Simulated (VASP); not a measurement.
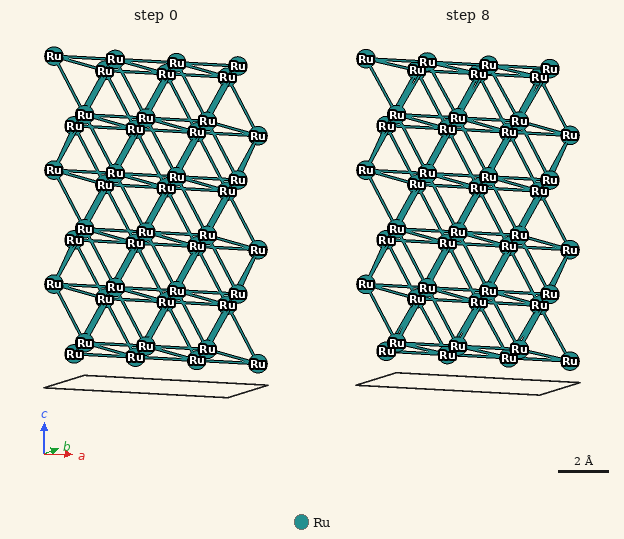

The structure of a slab of composition Ru before (left) and after (right) a relaxation, at one scale.

Style: ball-and-stick. Shown: the 3 × 1 repeat of the cell, outlined in the plane, without the vacuum, slightly off an axis.

The run lets the atoms move in a fixed cell.

All numbers below come from Kohn-Sham DFT of a periodic cell, LDA, VASP PAW LDA potentials, recommended in VASP.

The input:
```
SYSTEM = Ru
ALGO = Normal
DIPOL = 0.5 0.5 0.500
EDIFF = 1E-6
EDIFFG = -0.02
ENCUT = 520
IBRION = 2
IDIPOL = 3
ISIF = 2
ISMEAR = 1
LASPH = .True.
LCHARG = .False.
LDIPOL = .True.
LREAL = .False.
LUSENCCL = .False.
LWAVE = .False.
NELM = 80
NSW = 80
PREC = Accurate
SIGMA = 0.1
```

Run as
```bash
cat potpaw_LDA.64/Ru_pv/POTCAR > POTCAR
mpirun -np 1 vasp_std > vasp.out
```

### Describe what moved and what it gained.

The largest moves relative to the structure's centre, 0.11 Å, are those of Ru atoms. The cell doesn't change. Among the contacts that change: Ru–Ru 2.675 → 2.576 Å, Ru–Ru 2.621 → 2.591 Å, Ru–Ru 2.675 → 2.685 Å, Ru–Ru 2.621 → 2.630 Å. After 8 geometry steps the energy has fallen by 0.118 eV per cell of the calculation. Largest force component: 1 eV/Å at the start, 0.012 eV/Å at the end.

Timing: the LDA relaxation behind this (12 atoms in its input) took 99 min on one NVIDIA H100 GPU, with one MPI rank of AMD EPYC 7R13 (Zen 3). The host and GPU were shared, so the time is rough.
